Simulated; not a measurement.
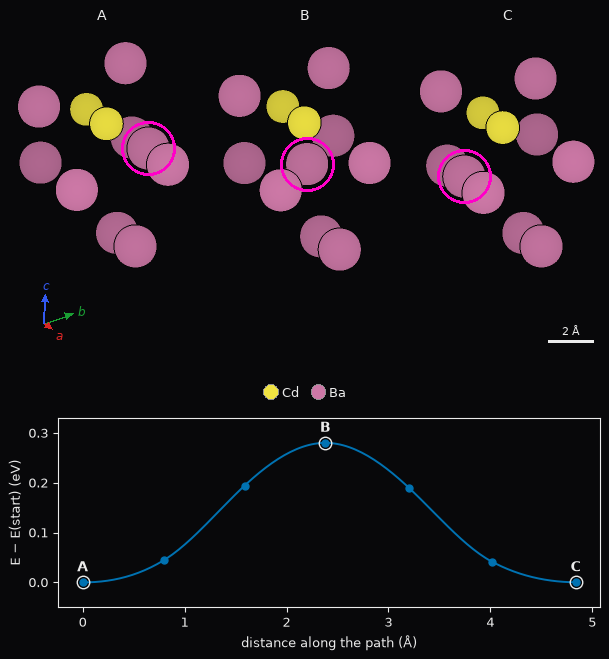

A search for the minimum-energy path of a defect cell of composition Ba₁₅Cd₈ with a Ba vacancy (23 atoms in the cell) by the nudged elastic band. Images are numbered from 0 (start) to 6 (end). Frames A to C are images 0, 3, 6. A spheres-only model of the atoms within 5.2 Å of the middle of the path, seen slightly off an axis. The moving atom is ringed, with any periodic copies.

These are results of DFT, PAW plane waves, PBE, not measurements. Run with plane-wave cutoff 420 eV; k-point mesh 2 × 2 × 1; Fermi-Dirac smearing 0.05 eV; 5 movable images; climbing image; force threshold 0.05 eV/Å; iteration limit 40.

Q: Describe the mechanism and the energy profile.

A: It is a vacancy jump: a nearby atom moves into the empty site and leaves its own site empty. A Ba atom travels furthest, 4.30 Å from end to end, along −b, on a path that bends up to 0.09 Å away from the straight line. At the highest image its nearest neighbour (Cd) is 3.47 Å away, against 3.70 Å at the start, and the surrounding atoms stand up to 0.26 Å off the mean of their end positions. The barrier is about 0.280 eV in both directions, with image 3 at the top; the ends have the same energy. The band is converged.

Time and hardware: the run behind this (23 atoms in its input) needed 16 min (wall time) on 4 threads of Arm Neoverse V1, with a peak memory of 5.9 GiB. Launch command: `dft run input.yaml --threads 4 --pin off --max-ram 8192MiB --backend cpu --events-out ev --progress --plain --runs-dir out`. The host was shared, and the program was a development build.
